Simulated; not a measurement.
Single-point calculation of Mg$_{7}$O$_{8}$ (part 1 of 2)

- system: Mg$_{7}$O$_{8}$ (slab, 15 atoms in the cell)
- method: DFT, r2SCAN, plane waves, PAW, no spin polarisation

The structure derives from an entry of the Crystallography Open Database. Some settings of this run were made unusual or wrong on purpose.

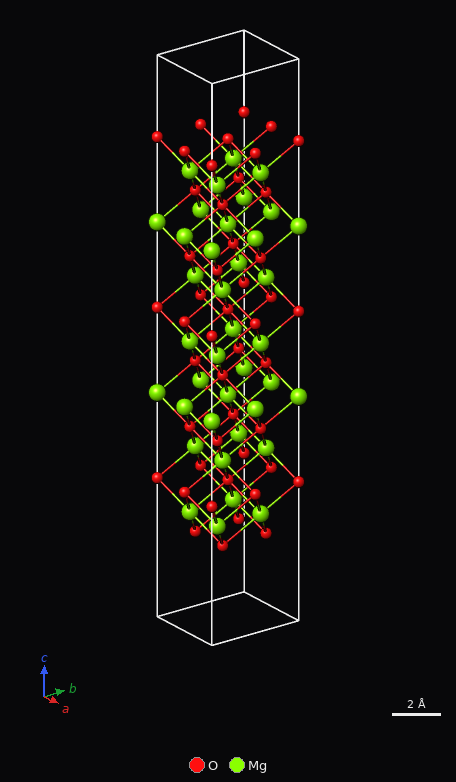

The structure as given in the input (ball-and-stick view of the 2 × 2 repeat of the cell, with the vacuum cut short, seen slightly off an axis). Near neighbours in the crystal (not all of them lie inside the picture): O has 3 Mg at 2.10 Å; Mg has 6 O at 2.10 Å; O has 6 Mg at 2.10 Å.

## Input file
```yaml
crystal:
  lattice:
    - [2.9728306127, 0.0, 0.0]
    - [-1.4864153063, 2.5745468317, 0.0]
    - [0.0, 0.0, 31.9911422165]
  atoms:
    - { symbol: O, position: [0.3333333333, 0.6666666667, 0.2344398943] }
    - { symbol: Mg, position: [0.6666666667, 0.3333333333, 0.2723770523] }
    - { symbol: O, position: [0.0, 0.0, 0.3103142102] }
    - { symbol: Mg, position: [0.3333333333, 0.6666666667, 0.3482513682] }
    - { symbol: O, position: [0.6666666667, 0.3333333333, 0.3861885261] }
    - { symbol: Mg, position: [0.0, 0.0, 0.4241256841] }
    - { symbol: O, position: [0.3333333333, 0.6666666667, 0.462062842] }
    - { symbol: Mg, position: [0.6666666667, 0.3333333333, 0.5] }
    - { symbol: O, position: [0.0, 0.0, 0.537937158] }
    - { symbol: Mg, position: [0.3333333333, 0.6666666667, 0.5758743159] }
    - { symbol: O, position: [0.6666666667, 0.3333333333, 0.6138114739] }
    - { symbol: Mg, position: [0.0, 0.0, 0.6517486318] }
    - { symbol: O, position: [0.3333333333, 0.6666666667, 0.6896857898] }
    - { symbol: Mg, position: [0.6666666667, 0.3333333333, 0.7276229477] }
    - { symbol: O, position: [0.0, 0.0, 0.7655601057] }
basis:
  ecutwfc: 500
kpoints:
  mp_grid: { grid: [9, 9, 1] }
hamiltonian:
  xc: r2scan
scf:
  occupations: { method: methfessel_paxton, width: 2.0 }
  max_iter: 75
output:
  forces: true
  eigenvalues: true
  stress: true
efield:
  axis: 3
  dipole_correction: true
  ramp_width: 0.04
```

Run as:
```bash
dft run input.yaml --threads 1 --pin off --max-ram 2560MiB --backend cpu --events-out ev --progress --plain --runs-dir out
```

## The program's output
```
band count auto-derived: 98 (N_el = 118.0; filled up to band 59; 74 by the electrons, moments and atoms)
Engine: dft, x86_64-unknown-linux-gnu
Pseudopotentials: kind: paw
Pseudopotential: O, paw, valence charge 6, recommended cutoff 500 eV (meta_gga), O.paw
Pseudopotential: Mg, paw, valence charge 10, recommended cutoff 500 eV (meta_gga), Mg.paw
Functional definition: r2SCAN
  parameter k0 = 0.174
  parameter k1 = 0.065
  parameter a1 = 4.9479
  exchange = r2scan_x(k0 = k0, k1 = k1, a1 = a1)
  correlation = r2scan_c
Crystal: 15 atoms, lattice volume = 244.850 Å³
Basis set: ecut = 500 eV, 6333 PW (Γ), exchange–correlation on 96×96×960 points (64 copies of the dense FFT grid, shifted against one another)
Bands: 98, of which v1, the nominal top of the filled ones, is band 59 counted from 1 (58 counted from 0)
Symmetry: 6 space group operations
k-points: 12 of 81 (time reversal used)
Non-local potential: O, projectors of the file, l = 0: 2, l = 1: 2, l = 2: 1
Non-local potential: Mg, projectors of the file, l = 0: 3, l = 1: 2, l = 2: 1
PAW form: soft (Blöchl's): semilocal exchange-correlation on the pseudo side does not see the compensation charge
PAW frozen core: O, regenerated for the run's functional (the file was generated under x = pbe(κ = 0.804, μ = 0.2195149727645171), c = pbe(β = 0.06672455060314922))
PAW frozen core: Mg, regenerated for the run's functional (the file was generated under x = pbe(κ = 0.804, μ = 0.2195149727645171), c = pbe(β = 0.06672455060314922))
PAW one-centre angular grid: O, 302 points (default); XC on 160 Gauss nodes
PAW one-centre angular grid: Mg, 302 points (default); XC on 224 Gauss nodes
Initial density: superposition of atomic densities (neutral atoms: chi_scale 0, normalization atom), corrected by the library's trained network
Initial wavefunctions: pseudopotential atomic-orbital guess
Functional: x = r2scan, c = r2scan; τ floored in thin density (d = 2e-4 eV/Å³)
SCF iter   1: F=—  HF=-18049.455514 eV  |F-HF|=—  |Δ(HF+E_count)|=         —  Δρ=2.43e-2  dr2=5.14e0  dr2_τ=5.55e-1  ethr=1.77e-3  p=0.000 e·Å  D=4.78e-13 V/Å  ΔV_dip=-0.00 eV  dr2_dipole=2.04e-9  V_vac-E_F(+/−)=9.98/9.98 eV  ⟨swp⟩=14.1  Hψ=7934  notcnv=0
efield: sawtooth ramp at fractional position 0.9800 (placed from the atoms, in the widest stretch of the axis that holds none; the zero of the levels goes with the place), width 0.0400; the density the first Hamiltonian is built on has a dipole p = 0.000 e·Å; the dipole correction subtracts the counter field D = 4.78e-13 V/Å, which shifts the + side's vacuum level by -0.00 eV against the − side's; the planar-averaged density in the ramp window peaks in size at 2.1e-5 e/Å³
preconditioner: auto → LDOS  [metal: Δε(μ)=0.152 eV  Ē_g=20.529 eV  σ=2.000 eV  W_gap=0.06  n_scr=24 (ndim 8)  ℏωp=18.7 eV  f_vac=0.404  D(μ)=3.16/eV (n_scr^D=14)  β→1.0]
SCF iter   2: F=—  HF=-18052.773984 eV  |F-HF|=—  |Δ(HF+E_count)|=    3.32e0  S|Δr|=    0.00e0  Δρ=4.98e-2  dr2=1.13e1  dr2_τ=2.81e-1  ethr=1.77e-3  p=-0.000 e·Å  D=-4.02e-6 V/Å  ΔV_dip=0.00 eV  dr2_dipole=6.15e-8  V_vac-E_F(+/−)=9.73/9.73 eV  ⟨swp⟩=2.5  Hψ=1970  notcnv=0  defer=4
SCF iter   3: F=—  HF=-18052.576641 eV  |F-HF|=—  |Δ(HF+E_count)|=   1.97e-1  S|Δr|=    0.00e0  Δρ=4.80e-2  dr2=1.06e1  dr2_τ=1.20e-1  ethr=1.77e-3  p=-0.000 e·Å  D=-3.93e-6 V/Å  ΔV_dip=0.00 eV  dr2_dipole=6.50e-8  V_vac-E_F(+/−)=9.73/9.73 eV  ⟨swp⟩=1.0  Hψ=1356  notcnv=0  defer=3
SCF iter   4: F=—  HF=-18052.485114 eV  |F-HF|=—  |Δ(HF+E_count)|=   9.15e-2  S|Δr|=    0.00e0  Δρ=4.71e-2  dr2=1.02e1  dr2_τ=1.17e-1  ethr=1.77e-3  p=0.000 e·Å  D=5.03e-7 V/Å  ΔV_dip=-0.00 eV  dr2_dipole=2.88e-8  V_vac-E_F(+/−)=9.72/9.72 eV  ⟨swp⟩=1.0  Hψ=1356  notcnv=0  defer=3
SCF iter   5: F=—  HF=-18052.156111 eV  |F-HF|=—  |Δ(HF+E_count)|=   3.29e-1  S|Δr|=    0.00e0  Δρ=4.41e-2  dr2=8.90e0  dr2_τ=1.04e-1  ethr=1.77e-3  p=-0.000 e·Å  D=-2.10e-6 V/Å  ΔV_dip=0.00 eV  dr2_dipole=3.04e-8  V_vac-E_F(+/−)=9.71/9.71 eV  ⟨swp⟩=1.0  Hψ=960  notcnv=0  defer=3
SCF iter   6: F=—  HF=-18051.416315 eV  |F-HF|=—  |Δ(HF+E_count)|=   7.40e-1  S|Δr|=    0.00e0  Δρ=3.57e-2  dr2=5.91e0  dr2_τ=7.53e-2  ethr=1.77e-3  p=0.000 e·Å  D=3.88e-7 V/Å  ΔV_dip=-0.00 eV  dr2_dipole=2.57e-11  V_vac-E_F(+/−)=9.67/9.67 eV  ⟨swp⟩=1.0  Hψ=1356  notcnv=0  defer=1
SCF iter   7: F=—  HF=-18050.624270 eV  |F-HF|=—  |Δ(HF+E_count)|=   7.92e-1  S|Δr|=    0.00e0  Δρ=1.84e-2  dr2=2.37e0  dr2_τ=2.12e-2  ethr=1.77e-3  p=0.000 e·Å  D=6.41e-6 V/Å  ΔV_dip=-0.00 eV  dr2_dipole=2.65e-6  V_vac-E_F(+/−)=9.63/9.63 eV  ⟨swp⟩=1.9  Hψ=1422  notcnv=0  defer=2
SCF iter   8: F=—  HF=-18055.871461 eV  |F-HF|=—  |Δ(HF+E_count)|=    5.25e0  S|Δr|=    0.00e0  Δρ=6.98e-2  dr2=2.47e2  dr2_τ=7.98e-1  ethr=1.77e-3  p=-0.000 e·Å  D=-3.44e-6 V/Å  ΔV_dip=0.00 eV  dr2_dipole=7.23e-5  V_vac-E_F(+/−)=10.16/10.16 eV  ⟨swp⟩=2.2  Hψ=1656  notcnv=0  defer=74  recentre
SCF iter   9: F=—  HF=-18050.127879 eV  |F-HF|=—  |Δ(HF+E_count)|=    5.74e0  S|Δr|=    0.00e0  Δρ=7.13e-3  dr2=2.01e0  dr2_τ=8.41e-3  ethr=1.77e-3  p=0.000 e·Å  D=4.20e-6 V/Å  ΔV_dip=-0.00 eV  dr2_dipole=1.57e-7  V_vac-E_F(+/−)=9.64/9.64 eV  ⟨swp⟩=2.0  Hψ=1633  notcnv=0
SCF iter  10: F=—  HF=-18049.880738 eV  |F-HF|=—  |Δ(HF+E_count)|=   2.47e-1  S|Δr|=    0.00e0  Δρ=6.78e-3  dr2=2.74e0  dr2_τ=8.35e-3  ethr=1.71e-3  p=-0.000 e·Å  D=-4.83e-6 V/Å  ΔV_dip=0.00 eV  dr2_dipole=3.94e-5  V_vac-E_F(+/−)=9.61/9.61 eV  ⟨swp⟩=1.0  Hψ=1356  notcnv=0
SCF iter  11: F=—  HF=-18049.636752 eV  |F-HF|=—  |Δ(HF+E_count)|=   2.44e-1  S|Δr|=    0.00e0  Δρ=7.96e-3  dr2=1.64e0  dr2_τ=1.27e-2  ethr=1.71e-3  p=-0.000 e·Å  D=-1.44e-6 V/Å  ΔV_dip=0.00 eV  dr2_dipole=6.61e-5  V_vac-E_F(+/−)=9.56/9.56 eV  ⟨swp⟩=1.0  Hψ=1280  notcnv=0
SCF iter  12: F=—  HF=-18049.453358 eV  |F-HF|=—  |Δ(HF+E_count)|=   1.83e-1  S|Δr|=    0.00e0  Δρ=1.12e-2  dr2=4.74e0  dr2_τ=2.54e-2  ethr=1.39e-3  p=-0.000 e·Å  D=-2.70e-6 V/Å  ΔV_dip=0.00 eV  dr2_dipole=9.87e-7  V_vac-E_F(+/−)=9.66/9.66 eV  ⟨swp⟩=1.0  Hψ=1320  notcnv=0  recentre
SCF iter  13: F=—  HF=-18049.441393 eV  |F-HF|=—  |Δ(HF+E_count)|=   1.20e-2  S|Δr|=    0.00e0  Δρ=8.51e-3  dr2=3.54e0  dr2_τ=1.35e-2  ethr=1.39e-3  p=0.000 e·Å  D=9.62e-7 V/Å  ΔV_dip=-0.00 eV  dr2_dipole=9.80e-6  V_vac-E_F(+/−)=9.62/9.62 eV  ⟨swp⟩=1.0  Hψ=1205  notcnv=0
SCF iter  14: F=—  HF=-18049.366224 eV  |F-HF|=—  |Δ(HF+E_count)|=   7.52e-2  S|Δr|=    0.00e0  Δρ=1.62e-2  dr2=5.69e0  dr2_τ=4.94e-2  ethr=1.39e-3  p=0.000 e·Å  D=3.30e-6 V/Å  ΔV_dip=-0.00 eV  dr2_dipole=2.15e-4  V_vac-E_F(+/−)=9.38/9.38 eV  ⟨swp⟩=1.1  Hψ=887  notcnv=0
SCF iter  15: F=—  HF=-18049.283919 eV  |F-HF|=—  |Δ(HF+E_count)|=   8.23e-2  S|Δr|=    0.00e0  Δρ=3.16e-3  dr2=3.26e-1  dr2_τ=7.23e-3  ethr=1.39e-3  p=0.000 e·Å  D=2.66e-6 V/Å  ΔV_dip=-0.00 eV  dr2_dipole=1.05e-4  V_vac-E_F(+/−)=9.54/9.54 eV  ⟨swp⟩=1.0  Hψ=1356  notcnv=0
SCF iter  16: F=—  HF=-18049.274843 eV  |F-HF|=—  |Δ(HF+E_count)|=   9.08e-3  S|Δr|=    0.00e0  Δρ=4.02e-3  dr2=5.45e-1  dr2_τ=3.24e-3  ethr=2.76e-4  p=0.000 e·Å  D=2.50e-6 V/Å  ΔV_dip=-0.00 eV  dr2_dipole=2.71e-5  V_vac-E_F(+/−)=9.56/9.56 eV  ⟨swp⟩=1.5  Hψ=924  notcnv=0
SCF iter  17: F=—  HF=-18049.286982 eV  |F-HF|=—  |Δ(HF+E_count)|=   1.21e-2  S|Δr|=    0.00e0  Δρ=6.23e-3  dr2=1.03e0  dr2_τ=8.35e-3  ethr=2.76e-4  p=0.000 e·Å  D=2.39e-6 V/Å  ΔV_dip=-0.00 eV  dr2_dipole=3.38e-5  V_vac-E_F(+/−)=9.45/9.45 eV  ⟨swp⟩=1.3  Hψ=888  notcnv=0
SCF iter  18: F=—  HF=-18049.270177 eV  |F-HF|=—  |Δ(HF+E_count)|=   1.68e-2  S|Δr|=    0.00e0  Δρ=3.48e-3  dr2=3.86e-1  dr2_τ=7.28e-4  ethr=2.76e-4  p=-0.000 e·Å  D=-1.64e-6 V/Å  ΔV_dip=0.00 eV  dr2_dipole=2.89e-5  V_vac-E_F(+/−)=9.46/9.46 eV  ⟨swp⟩=1.0  Hψ=1356  notcnv=0
SCF iter  19: F=—  HF=-18049.263186 eV  |F-HF|=—  |Δ(HF+E_count)|=   6.99e-3  S|Δr|=    0.00e0  Δρ=3.55e-4  dr2=1.58e-3  dr2_τ=6.53e-5  ethr=2.76e-4  p=0.000 e·Å  D=3.04e-7 V/Å  ΔV_dip=-0.00 eV  dr2_dipole=5.71e-6  V_vac-E_F(+/−)=9.48/9.48 eV  ⟨swp⟩=1.1  Hψ=885  notcnv=0
SCF iter  20: F=—  HF=-18049.263027 eV  |F-HF|=—  |Δ(HF+E_count)|=   1.59e-4  S|Δr|=    0.00e0  Δρ=3.98e-4  dr2=5.20e-3  dr2_τ=2.84e-5  ethr=1.34e-6  p=-0.000 e·Å  D=-1.70e-7 V/Å  ΔV_dip=0.00 eV  dr2_dipole=5.16e-7  V_vac-E_F(+/−)=9.48/9.48 eV  ⟨swp⟩=1.9  Hψ=1078  notcnv=0
SCF iter  21: F=—  HF=-18049.262936 eV  |F-HF|=—  |Δ(HF+E_count)|=   9.05e-5  S|Δr|=    0.00e0  Δρ=1.45e-4  dr2=6.95e-4  dr2_τ=7.66e-6  ethr=1.34e-6  p=-0.000 e·Å  D=-2.23e-7 V/Å  ΔV_dip=0.00 eV  dr2_dipole=1.18e-8  V_vac-E_F(+/−)=9.48/9.48 eV  ⟨swp⟩=1.0  Hψ=917  notcnv=0
SCF iter  22: F=—  HF=-18049.262920 eV  |F-HF|=—  |Δ(HF+E_count)|=   1.64e-5  S|Δr|=    0.00e0  Δρ=6.19e-5  dr2=1.22e-4  dr2_τ=1.57e-7  ethr=5.89e-7  p=-0.000 e·Å  D=-9.52e-8 V/Å  ΔV_dip=0.00 eV  dr2_dipole=5.80e-10  V_vac-E_F(+/−)=9.48/9.48 eV  ⟨swp⟩=1.1  Hψ=884  notcnv=0
SCF iter  23: F=—  HF=-18049.262914 eV  |F-HF|=—  |Δ(HF+E_count)|=   5.99e-6  S|Δr|=    0.00e0  Δρ=1.34e-5  dr2=5.39e-6  dr2_τ=8.12e-9  ethr=1.04e-7  p=-0.000 e·Å  D=-7.20e-9 V/Å  ΔV_dip=0.00 eV  dr2_dipole=3.57e-11  V_vac-E_F(+/−)=9.48/9.48 eV  ⟨swp⟩=1.8  Hψ=947  notcnv=0
SCF iter  24: F=—  HF=-18049.262825 eV  |F-HF|=—  |Δ(HF+E_count)|=   8.95e-5  S|Δr|=    0.00e0  Δρ=1.84e-6  dr2=4.73e-8  dr2_τ=4.61e-10  ethr=8.47e-11  p=-0.000 e·Å  D=-4.86e-9 V/Å  ΔV_dip=0.00 eV  dr2_dipole=6.12e-16  V_vac-E_F(+/−)=9.48/9.48 eV  ⟨swp⟩=15.9  Hψ=8587  notcnv=0
SCF iter  25: F=-18049.262825 eV  HF=-18049.262825 eV  |F-HF|=3.61e-8  |Δ(HF+E_count)|=   2.68e-9  S|Δr|=    0.00e0  Δρ=1.45e-6  dr2=3.76e-8  dr2_τ=4.79e-10  ethr=4.01e-11  p=-0.000 e·Å  D=-8.87e-10 V/Å  ΔV_dip=0.00 eV  dr2_dipole=2.39e-13  V_vac-E_F(+/−)=9.48/9.48 eV  ⟨swp⟩=5.3  Hψ=3925  notcnv=0
SCF 1 converged in 25 iterations: F = -18049.262825 eV  dr2 = 3.76e-8
  greatest PAW one-centre occupation: 1.000 electrons in one spin orbital (limit 2), on the Mg atom at site 7 (counted from 0), in its partial waves of l = 0
```

The run behind this (15 atoms in its input) took 54 s of wall time on one thread of Intel Xeon Gold 6455B (Sapphire Rapids), with a peak memory of 1.1 GiB. The host was shared with other jobs. The program was a development build.
